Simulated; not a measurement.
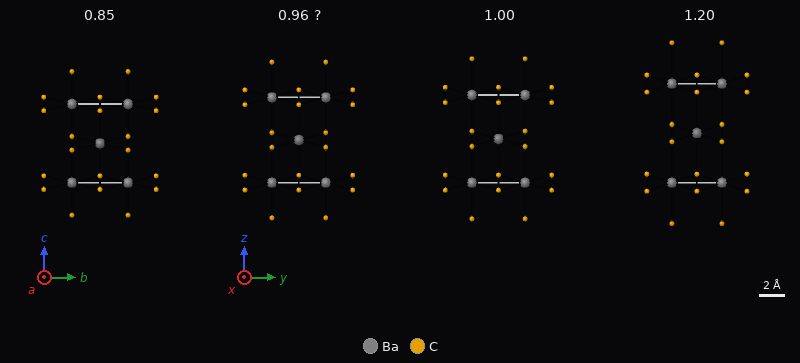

A scan of a crystal of BaC2 (I4/mmm): the ratio of the cell's length along z to its lengths across, counted as 1 for the reference, is changed at fixed volume (a c/a path), with the atoms kept at their fractional coordinates. x, y and z are the Cartesian axes of the input. The picture is a ball-and-stick view of the conventional cell (2 times the calculation's cell), repeated 2 × 1 × 1 with one cell outlined, seen along the a axis. Lengths and directions refer to the drawn axes.

These are results of DFT PBE, scalar-relativistic, plane waves, PAW, not measurements. Set-up: plane-wave cutoff 420 eV; k-point mesh 10 × 10 × 10; occupations gaussian; smearing width 0.05 eV; no spin polarisation. Energies (free energies at the smearing named) are counted from the cell as listed in its source, which wasn't relaxed.

```
axial ratio over its reference value  ΔE (meV/atom)
                                0.85            391
                                0.92             91
                                0.96              ?
                                1.00              0
                                1.05             31
                                1.10            108
                                1.20            351
```

### Estimate the missing energy from the other rows, and compare with the calculation.

A straight line between the two neighbours gives 46 meV/atom. A cubic through the four nearest rows (0.85, 0.92, 1.00, 1.05) gives, with Lagrange weights, (−0.0686)(391) + (0.5440)(91) + (0.6600)(0) + (−0.1354)(31) = 18 meV/atom. The calculation gives 20 meV/atom, so the cubic is 2 meV/atom too low and the straight line 26 meV/atom too high, as the curve bends upwards here.

The whole profile:

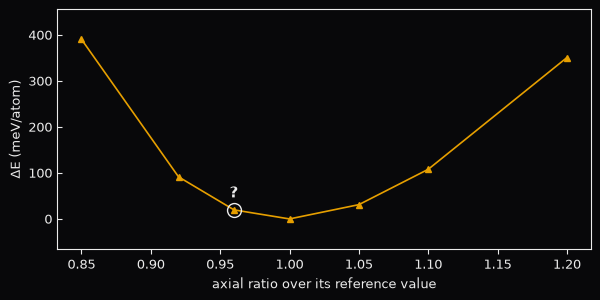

Time and hardware: 7 of the runs behind this (PBE single point; inputs of 3 atoms) took 5.5 to 6.7 s of wall time each (median 5.8 s), on one thread (processor not recorded). The program was a development build.
